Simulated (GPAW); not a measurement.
# Ta2N (P-3m1) in GPAW: reference runs

Reference runs on Ta2N: the cell as given.

Program: GPAW 26.7.0. These are calculated values, not measurements. Logs are shortened: lines on timing, memory, paths and dates and some standing lists are left out, and cuts for length are marked. The log counts tension as positive stress, the text compression.

## Step 1: Starting point

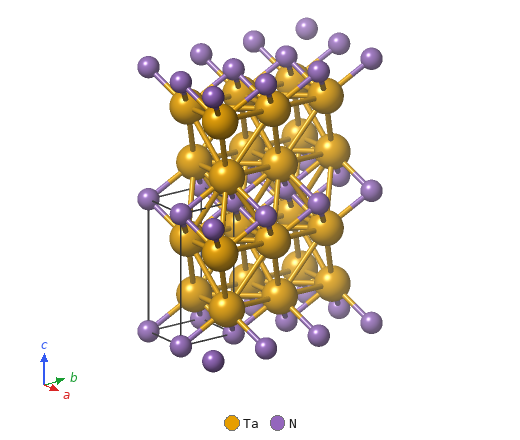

The structure, seen slightly off an axis (tantalum amber, nitrogen purple).

The cell comes from a database or a generator and needn't be the stable form of this composition.

## Step 2: Single point, PBE

Input file run.py:

```python
from ase import Atoms
from ase.dft.bandgap import bandgap
from ase.io import write
from ase.units import GPa
from gpaw import GPAW, PW

atoms = Atoms(['Ta', 'Ta', 'N'],
              cell=[[3.112861506, 0.0, 0.0],
                    [-1.556430753, 2.6958171426, 0.0],
                    [0.0, 0.0, 4.869841]],
              scaled_positions=[[0.3333333333, 0.6666666667, 0.254711],
                                [0.6666666667, 0.3333333333, 0.745289],
                                [0.0, 0.0, 0.0]],
              pbc=True)

calc = GPAW(mode=PW(800),
            xc='PBE',
            kpts={'size': (10, 10, 6), 'gamma': True},
            occupations={'name': 'fermi-dirac', 'width': 0.05},
            nbands=30,
            convergence={'density': 1e-05, 'energy': 1e-05},
            maxiter=150,
            txt='gpaw.txt')
atoms.calc = calc
energy = atoms.get_potential_energy()
forces = atoms.get_forces()
stress = atoms.get_stress()
calc.write('gs.gpw')
write('result.traj', atoms)
print(f'Energy: {energy:.6f} eV')
print('Forces (eV/A):')
print(forces.round(4))
print('Stress (GPa):', (stress / GPa).round(3))
print('Fermi level:', round(calc.get_fermi_level(), 4), 'eV')
print(f'Gap: {bandgap(calc)[0]:.4f} eV, direct: {bandgap(calc, direct=True)[0]:.4f} eV')
```

Potentials or basis: GPAW PAW data sets (gpaw-data 1.2.1), pw.

Run with:

```console
$ OMP_NUM_THREADS=1 python run.py
```

gpaw.txt:

```text
__  _  _
 | _ |_)|_||  |
 |__||  | ||/\| - 26.7.0

Input parameters:
  mode=PW(ecut=800.0),
  convergence={'density': 1e-05, 'energy': 1e-05},
  kpts=MonkhorstPack(size=(10, 10, 6), gamma=True),
  maxiter=150,
  nbands=30,
  occupations=Occupations(name='fermi-dirac', width=0.05),
  xc=XC(name='PBE')

Diagonalizing LCAO Hamiltonian
Converting LCAO to pw mode

            Ta

         Ta

       N

Atoms  # Å, Bohr magnetons
|   | symbol |         x |        y |        z |    initial magnetic moments |
|---|--------|-----------|----------|----------|-----------------------------|
| 0 |     Ta | -0.000000 | 1.797211 | 1.240402 | ( 0.0000,  0.0000,  0.0000) |
| 1 |     Ta |  1.556431 | 0.898606 | 3.629439 | ( 0.0000,  0.0000,  0.0000) |
| 2 |      N |  0.000000 | 0.000000 | 0.000000 | ( 0.0000,  0.0000,  0.0000) |

Unit cell  # Å
| periodic |         x |        y |        z |  lengths |     angles |
|----------|-----------|----------|----------|----------|------------|
|      yes |  3.112862 | 0.000000 | 0.000000 | 3.112862 |  90.000000 |
|      yes | -1.556431 | 2.695817 | 0.000000 | 3.112862 |  90.000000 |
|      yes |  0.000000 | 0.000000 | 4.869841 | 4.869841 | 120.000000 |

Number of symmetries: 12
Symmetry operations  # r_c * U_cc + t_c -> r_c
|    | kind |            matrix            |
|----|------|------------------------------|
|  0 |  σ   |  1, 1, 0,  0,-1, 0,  0, 0, 1 |
|  1 |  S6  |  1, 1, 0, -1, 0, 0,  0, 0,-1 |
|  2 |  E   |  1, 0, 0,  0, 1, 0,  0, 0, 1 |
|  3 |  C2  |  1, 0, 0, -1,-1, 0,  0, 0,-1 |
|  4 |  C2  |  0, 1, 0,  1, 0, 0,  0, 0,-1 |
|  5 |  C3  |  0, 1, 0, -1,-1, 0,  0, 0, 1 |
|  6 |  S6  |  0,-1, 0,  1, 1, 0,  0, 0,-1 |
|  7 |  σ   |  0,-1, 0, -1, 0, 0,  0, 0, 1 |
|  8 |  σ   | -1, 0, 0,  1, 1, 0,  0, 0, 1 |
|  9 |  i   | -1, 0, 0,  0,-1, 0,  0, 0,-1 |
| 10 |  C3  | -1,-1, 0,  1, 0, 0,  0, 0, 1 |
| 11 |  C2  | -1,-1, 0,  0, 1, 0,  0, 0,-1 |

BZ-sampling:
  Number of BZ points: 600
  Number of IBZ points: 72

  Monkhorst-Pack size: [10, 10, 6]
  Monkhorst-Pack shift: [0.05, 0.05, 0.08333333333333333]

K-points  # in reciprocal-cell coordinates
|     |                                coordinates |     weight |
|-----|--------------------------------------------|------------|
|   0 | (  0.00000000,   0.00000000,   0.00000000) | 0.00166667 |
|   1 | (  0.00000000,   0.00000000,   0.16666667) | 0.00333333 |
|   2 | (  0.00000000,   0.00000000,   0.33333333) | 0.00333333 |
|   3 | (  0.00000000,   0.00000000,   0.50000000) | 0.00166667 |
|   4 | (  0.10000000,   0.00000000,  -0.33333333) | 0.01000000 |
|   5 | (  0.10000000,   0.00000000,  -0.16666667) | 0.01000000 |
|   6 | (  0.10000000,   0.00000000,   0.00000000) | 0.01000000 |
|   7 | (  0.10000000,   0.00000000,   0.16666667) | 0.01000000 |
|   8 | (  0.10000000,   0.00000000,   0.33333333) | 0.01000000 |
|   9 | (  0.10000000,   0.00000000,   0.50000000) | 0.01000000 |
| ... |                                            |            |
|  71 | (  0.50000000,   0.50000000,   0.50000000) | 0.00500000 |

Plane wave coefficients: 2113
Cutoff: 800.0 eV

Spin-components: 1 (collinear spins)
Bands:           30
Projectors:      17
Spin-degeneracy: 2
Datatype:        complex128

Density:
  Valence electrons: 31.0
  Components: 1
  Grid points: [21 21 32]
  Charge: 0.0  # |e|

Potential:
  Grid points: [21 21 32]

species:
  Ta:
    name:    Tantalum
    Z:       73.0
    valence: 13
    core:    60
    charge:  0.0  # [|e|]
    compensation charges:
      type: gauss
      rc: 0.42  # [Å]
      lmax: 2
    cutoffs:
      filter: 2.36  # [Å]
      core: 3.45  # [Å]
    projectors
    | kind |    occ | energy [eV] | rcut [Å] |
    |------|--------|-------------|----------|
    |   5s |  2.000 |     -72.790 |    1.365 |
    |   6s |  2.000 |      -5.429 |    1.365 |
    |   5p |  6.000 |     -39.427 |    1.349 |
    |   6p |  0.000 |      -1.396 |    1.349 |
    |   5d |  3.000 |      -3.603 |    1.307 |
    |    d |        |      23.609 |    1.307 |

    Using partial waves for Ta as LCAO basis

  N:
    name:    Nitrogen
    Z:       7.0
    valence: 5
    core:    2
    charge:  0.0  # [|e|]
    compensation charges:
      type: gauss
      rc: 0.18  # [Å]
      lmax: 2
    cutoffs:
      filter: 1.11  # [Å]
      core: 0.96  # [Å]
    projectors
    | kind |    occ | energy [eV] | rcut [Å] |
    |------|--------|-------------|----------|
    |   2s |  2.000 |     -18.583 |    0.603 |
    |   2p |  3.000 |      -7.089 |    0.529 |
    |    s |        |       8.629 |    0.603 |
    |    p |        |      20.123 |    0.529 |
    |    d |        |       0.000 |    0.577 |

    Using partial waves for N as LCAO basis

Reference energy: -849826.604306  # eV

eigensolver:
  PPCG
  Converge bands: occupied
  niter=2

density mixing:
  MSR1-Mixer
  Pratt-step length: 0.05
  Maximum mixing coefficient: 0.75
  Old densities: 10
  SVD Regularization: 0.005
  Good broyden scale: 1.0
  Trust region scale: 1.0
  Backstep threshold: 4.0
  History deletion threshold: 6.0
  Fourier metric: weight=20.0, sigma=0.015

occupation numbers:
  Fermi-Dirac:
    width: 0.0500  # eV

poisson solver:
  ecut: 6400.0  # eV

xc functional:
  name: PBE with 2 nearest neighbor stencil

convergence criteria:
- Maximum integral of absolute [dens]ity change: 1e-05 electrons / valence electron
- Maximum [total energy] change in last 3 cyles: 1e-05 eV / valence electron
- Maximum integral of absolute [eigenst]ate change: 4e-08 eV^2 / valence electron
maximum number of iterations: 150

SCF iterations
|iter     | |      energy | eigst |  dens |
|---------|-|-------------|-------|-------|
|iter:   1| |  -32.184227 | +0.11 |       |
|iter:   2| |  -31.696280 | -2.22 | -1.05 |
|iter:   3| |  -30.583760 | -1.58 | -1.10 |
|iter:   4| |  -30.579388 | -2.75 | -1.66 |
|iter:   5| |  -30.585189 | -3.22 | -1.93 |
|iter:   6| |  -30.586019 | -3.94 | -2.34 |
|iter:   7| |  -30.586108 | -5.15 | -3.02 |
|iter:   8| |  -30.586111c| -6.99 | -3.87 |
|iter:   9| |  -30.586111c| -7.70c| -4.32 |
|iter:  10| |  -30.586111c| -8.68c| -5.28c|

Converged in 10 steps
Energy contributions relative to reference atoms: (reference = -849826.604306)

Energy contributions:
  Kinetic:          24.435857
  Coulomb:         -27.299299
  Zero:             -0.333019
  External:          0.000000
  Xc:              -27.382844
  Entropy:          -0.013612
  Spinorbit:         0.000000
  ----------------------------
  Free energy:     -30.592917
  Extrapolated:    -30.586111

dipole moment: (-3.864785, -6.694004, -12.092339)  # |e|*Ang

Fermi level: 13.385
Eigenvalues  # (at kpt = [0.000, 0.000, 0.000])
| band index |      eig [eV] | occ [0-2] |
|------------|---------------|-----------|
|          0 |       -55.099 |     2.000 |
|        ... |               |           |
|          8 |        -4.004 |     2.000 |
|          9 |         5.031 |     2.000 |
|         10 |         7.365 |     2.000 |
|         11 |         7.365 |     2.000 |
|         12 |         8.447 |     2.000 |
|         13 |        12.737 |     2.000 |
[... 8 lines left out ...]
|         22 |        20.074 |     0.000 |
|         23 |        20.074 |     0.000 |
|        ... |               |           |
|         29 |        30.997 |     0.000 |

No gap
No difference between direct/indirect transitions

Forces  # eV/Ang
|       x |       y |        z |
|---------|---------|----------|
| 0.00000 | 0.00000 |  0.02849 |  # Ta   0
| 0.00000 | 0.00000 | -0.02849 |  # Ta   1
| 0.00000 | 0.00000 |  0.00000 |  # N    2

Stress tensor  # eV/Ang^3
|        x |         y |         z |
|----------|-----------|-----------|
| 0.009519 |  0.000000 |  0.000000 |
| 0.000000 |  0.009519 | -0.000000 |
| 0.000000 | -0.000000 |  0.000975 |

# Writing to gs.gpw (mode='')
```

Run time: 85 s. Hardware: 1 thread of Arm Neoverse V1, shared host; peak memory 0.25 GiB.

Results:

```yaml
Free_energy: -30.5929 eV
Pressure: -1.1 GPa
Largest_force: 0.028 eV/Å
Band_gap_on_the_k_mesh: none (metal or under the smearing width)
```

Forces in eV/Å, atoms in the order of the input:
```
Ta   0.000  0.000  0.028
Ta   0.000  0.000 -0.028
N    0.000  0.000  0.000
```

The run has no spin-orbit coupling, so splittings on Ta are missing.
